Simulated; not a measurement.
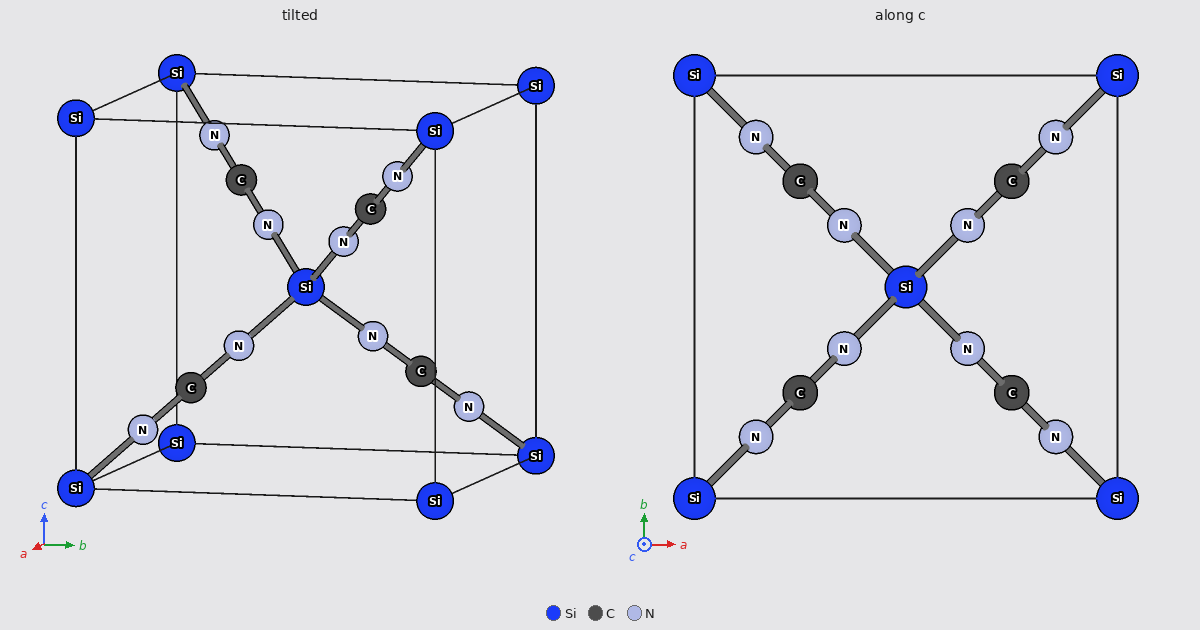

Drawn in the ball-and-stick manner and seen slightly off an axis and along the c axis. Atoms at the boundary of the conventional unit cell (the box) are drawn once for each face, edge or corner they touch.

SiC2N4, space group Pn-3m (No. 224), a = 6.64 Å, b = 6.64 Å, c = 6.64 Å, α = 90.00°, β = 90.00°, γ = 90.00°.

The numbers come from DFT r2SCAN, scalar-relativistic, plane waves, PAW, using E_cut = 500 eV, k-points on a 4×4×4 grid, Gaussian smearing of 0.02 eV, no spin polarisation.

### Predict the gap.

An insulator at this level, with a gap of 4.82 eV on the k-mesh (the true edges may lie between mesh points, so the gap can be somewhat smaller).

It goes back to a structure listed in the Materials Project. This is the structure after a relaxation with DFT r2SCAN, scalar-relativistic, plane waves, PAW.

Run time: the r2SCAN cell relaxation behind this (14 atoms in its input) took 66 s of wall time on 4 threads of Intel Xeon at 2.5 GHz (Skylake/Cascade Lake), with a peak memory of 1.3 GiB. The host was shared with other jobs. The program was a development build.
